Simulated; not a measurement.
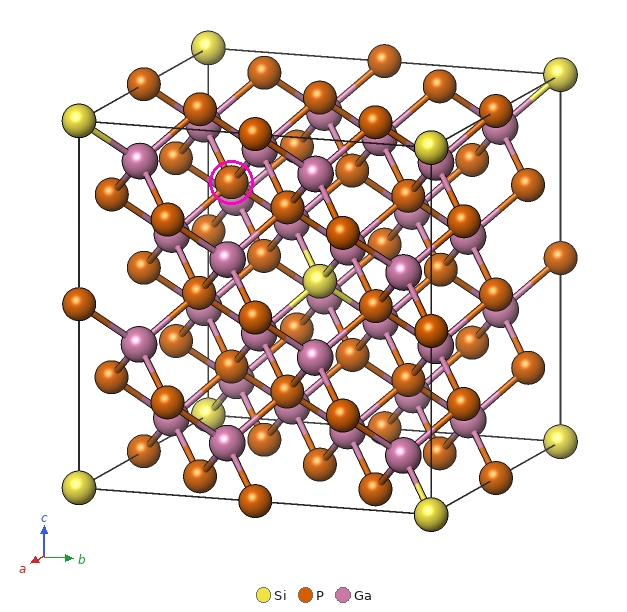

Structure drawing (ball-and-stick), viewed slightly off an axis. The wireframe shows the drawn cell (a repeat of the simulation cell).

Cell dimensions are a = 11.010 Å, b = 11.010 Å, c = 11.010 Å, α = 90.00°, β = 90.00°, γ = 90.00°.

Bond cut-offs: Ga–P up to 2.98 Å, Ga–Si up to 3.02 Å (cut-off distances).

The composition is Ga16SiP15.

Question: What does the coordination shell of Si look like?

Answer: Four Ga in a tetrahedral arrangement at about 2.4 Å.

Question: One atom is circled. What is it, and what surrounds it?

Answer: It is a phosphorus atom, bonded to four Ga in a tetrahedral arrangement at about 2.4 Å.

Question: What is the topology of the bonding, in broad terms?

Answer: The bonds build a three-dimensional framework.

The initial geometry was a structure listed in the Materials Project, repeated into a supercell with a point defect put in. The atoms were relaxed in a fixed cell with DFT PBE, scalar-relativistic, plane waves, PAW.

The PBE relaxation behind this (32 atoms in its input) needed 13 min on 4 threads of Intel Xeon Platinum 8259CL (Skylake/Cascade Lake), with a peak memory of 2.7 GiB. The host was shared, and the program was a development build.
